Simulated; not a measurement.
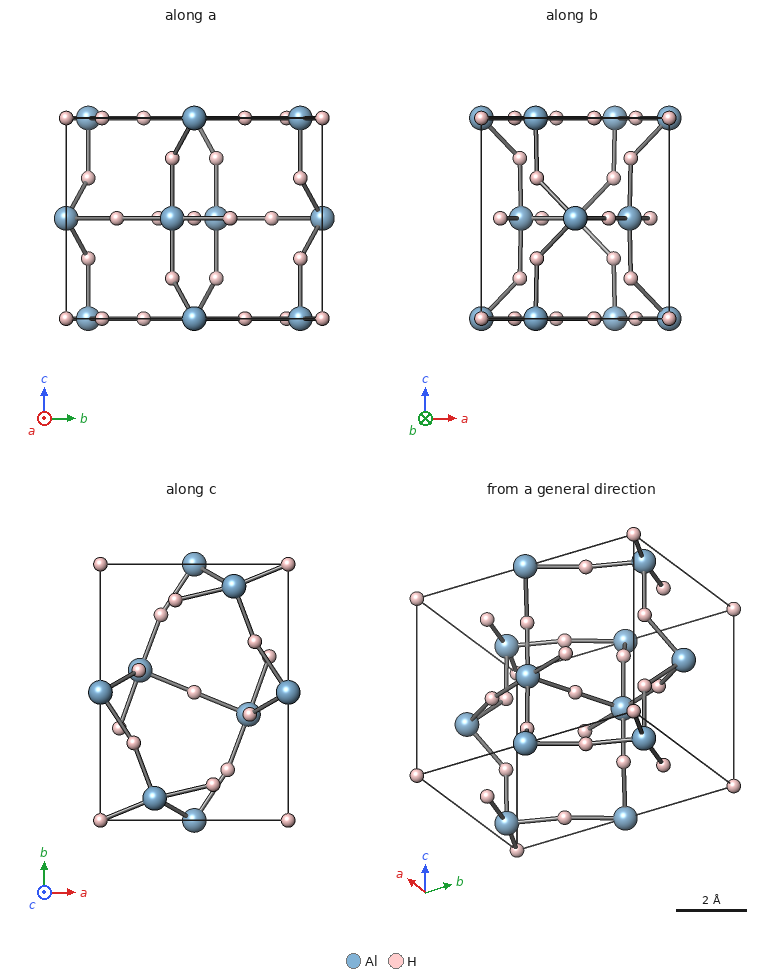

Drawn in the ball-and-stick manner and seen along the a axis, along the b axis, along the c axis and from a general direction. One conventional unit cell is outlined, and atoms on its boundary appear in each equivalent place.

Cell constants: a = 5.379 Å, b = 7.340 Å, c = 5.748 Å, α = 90.00°, β = 90.00°, γ = 90.00°.

Bond cut-offs: Al–H up to 2.08 Å (cut-off distances).

**What is the chemical formula?**

AlH₃. The cell holds 6 Al, 18 H, counting shared atoms by their share.

**What are the neighbours of H?**

Two Al at about 1.7 to 1.8 Å.

**Is the bonded network molecular, chain-like, layered or three-dimensional?**

The bonds build a three-dimensional framework.

Starting structure: a structure listed in the Materials Project. The atoms were relaxed in a fixed cell with DFT, PBE, plane-wave PAW, scalar-relativistic.

Timing: the run behind this (24 atoms in its input) took 19 s (wall time) on 4 threads of Arm Neoverse N1, with a peak memory of 0.68 GiB. The host was shared, so the time is rough. The program was a development build.
